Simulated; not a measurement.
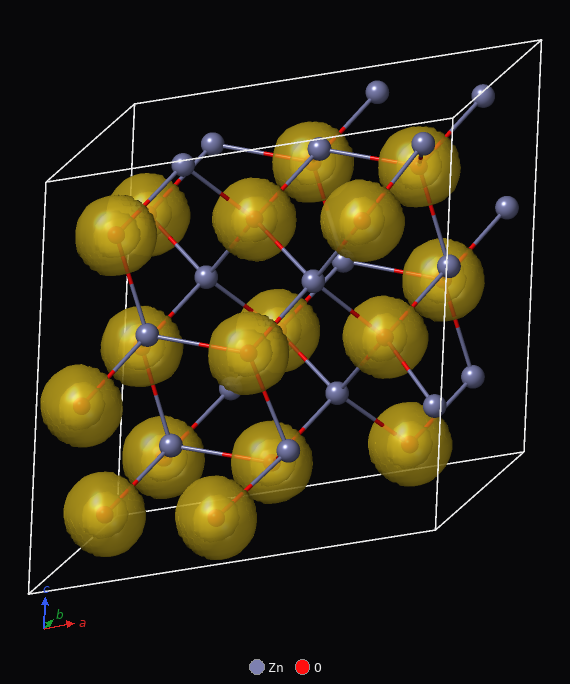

Zn18O17 (cell with a defect). Isosurface of the electron localisation function at 0.75 (yellow), seen slightly off an axis. Only the valence region is drawn (cores and ρ < 0.01 e/Å³ removed). Sticks mark near contacts.

The calculation used DFT PBEsol, scalar-relativistic, plane waves, PAW.

Core electrons are frozen (PAW), and the valence fields are smoothed inside the atomic spheres.

The calculation's input:

```
crystal:
  lattice:
    - [0.0, 5.5953444182, -5.214075575]
    - [4.8457104091, -2.7976722091, -5.214075575]
    - [-4.8457104091, -2.7976722091, -5.214075575]
  atoms:
    - { symbol: Zn, position: [0.9427109946, 0.2703199439, 0.2724818586] }
    - { symbol: Zn, position: [0.277563286, 0.9442299527, 0.277563286] }
    - { symbol: Zn, position: [0.9442299527, 0.6108966193, 0.9442299527] }
    - { symbol: Zn, position: [0.6108966193, 0.6108966193, 0.277563286] }
    - { symbol: Zn, position: [0.277563286, 0.277563286, 0.9442299527] }
    - { symbol: Zn, position: [0.9442299527, 0.9442299527, 0.6108966193] }
    - { symbol: Zn, position: [0.6108966193, 0.9442299527, 0.9442299527] }
    - { symbol: Zn, position: [0.277563286, 0.6108966193, 0.6108966193] }
    - { symbol: Zn, position: [0.6108966193, 0.277563286, 0.6108966193] }
    - { symbol: Zn, position: [0.2220077305, 0.2220077305, 0.5553410638] }
    - { symbol: Zn, position: [0.5553410638, 0.8886743971, 0.5553410638] }
    - { symbol: Zn, position: [0.2220077305, 0.5553410638, 0.2220077305] }
    - { symbol: Zn, position: [0.8886743971, 0.5553410638, 0.5553410638] }
    - { symbol: Zn, position: [0.5625449539, 0.2224970056, 0.2226008152] }
    - { symbol: Zn, position: [0.2220077305, 0.8886743971, 0.8886743971] }
    - { symbol: Zn, position: [0.8997155853, 0.9002894144, 0.2171349299] }
    - { symbol: Zn, position: [0.5553410638, 0.5553410638, 0.8886743971] }
    - { symbol: Zn, position: [0.8894339279, 0.2232470672, 0.8866261467] }
    - { symbol: O, position: [0.1512222695, 0.8178889362, 0.1512222695] }
    - { symbol: O, position: [0.8178889362, 0.4845556029, 0.8178889362] }
    - { symbol: O, position: [0.4845556029, 0.4845556029, 0.1512222695] }
    - { symbol: O, position: [0.1512222695, 0.1512222695, 0.8178889362] }
    - { symbol: O, position: [0.8178889362, 0.8178889362, 0.4845556029] }
    - { symbol: O, position: [0.4845556029, 0.8178889362, 0.8178889362] }
    - { symbol: O, position: [0.1512222695, 0.4845556029, 0.4845556029] }
    - { symbol: O, position: [0.4845556029, 0.1512222695, 0.4845556029] }
    - { symbol: O, position: [0.095666714, 0.095666714, 0.4290000473] }
    - { symbol: O, position: [0.4290000473, 0.7623333807, 0.4290000473] }
    - { symbol: O, position: [0.095666714, 0.4290000473, 0.095666714] }
    - { symbol: O, position: [0.7623333807, 0.4290000473, 0.4290000473] }
    - { symbol: O, position: [0.4290000473, 0.095666714, 0.095666714] }
    - { symbol: O, position: [0.095666714, 0.7623333807, 0.7623333807] }
    - { symbol: O, position: [0.7623333807, 0.7623333807, 0.095666714] }
    - { symbol: O, position: [0.4290000473, 0.4290000473, 0.7623333807] }
    - { symbol: O, position: [0.7623333807, 0.095666714, 0.7623333807] }
  host:
    lattice:
      - [3.2304736061, 0.0, 0.0]
      - [-1.615236803, 2.7976722091, 0.0]
      - [0.0, 0.0, 5.214075575]
    atoms:
      - { symbol: Zn, position: [0.6666666667, 0.3333333333, 0.5006434753] }
      - { symbol: Zn, position: [0.3333333333, 0.6666666667, 0.0006434753] }
      - { symbol: O, position: [0.6666666667, 0.3333333333, 0.8796665247] }
      - { symbol: O, position: [0.3333333333, 0.6666666667, 0.3796665247] }
basis:
  ecutwfc: 420
  xc_grid: 2
kpoints:
  mp_grid: { grid: [2, 2, 2], shift: [0.5, 0.5, 0.5] }
hamiltonian:
  xc: pbesol
scf:
  occupations: { method: gaussian, width: 0.01 }
output:
  forces: true
  stress: false
  eigenvalues: true
  charged_corrections:
    defect_position: [0.81788894, 0.15122227, 0.15122227]
    epsilon: [[10.1176, 0.0, 0.0], [0.0, 10.1176, 0.0], [0.0, 0.0, 10.987]]
  write_density: true
  write_potential: true
  elf: true
  volumetric_format: npy
relax:
  adjacent_minimum: "off"
  f_tol: 0.025
  max_steps: 45
```

Launched as:

```sh
dft run input.yaml --threads 4 --pin off --max-ram 8192MiB --backend cpu --events-out ev --progress --plain --runs-dir out
```

The fields are those of the relaxed geometry.

Describe the localisation domains.

Answer. The ELF exceeds this value in 17 regions wrapped around O (the valence shell of each), counted in one cell of 35 atoms. Regions shared between cells count once.

Values along some short contacts:
Zn–O (1.97 Å): the ELF peaks at about 0.85 in the valence shell of O, 0.6 Å from its nucleus, and is about 0.25 at the midpoint: no shared electron pair shows on this line.

Metal or insulator at this level of theory?

Answer. It is gapped, with a Kohn–Sham gap of 2.0 eV on the k-point mesh, an upper bound to the gap of this method.

Time and hardware: the PBEsol relaxation behind this (35 atoms in its input) needed 1.7 min (wall time) on 4 threads of Arm Neoverse V1, with a peak memory of 1.8 GiB. The machine was shared, so the time is rough. The program was a development build.
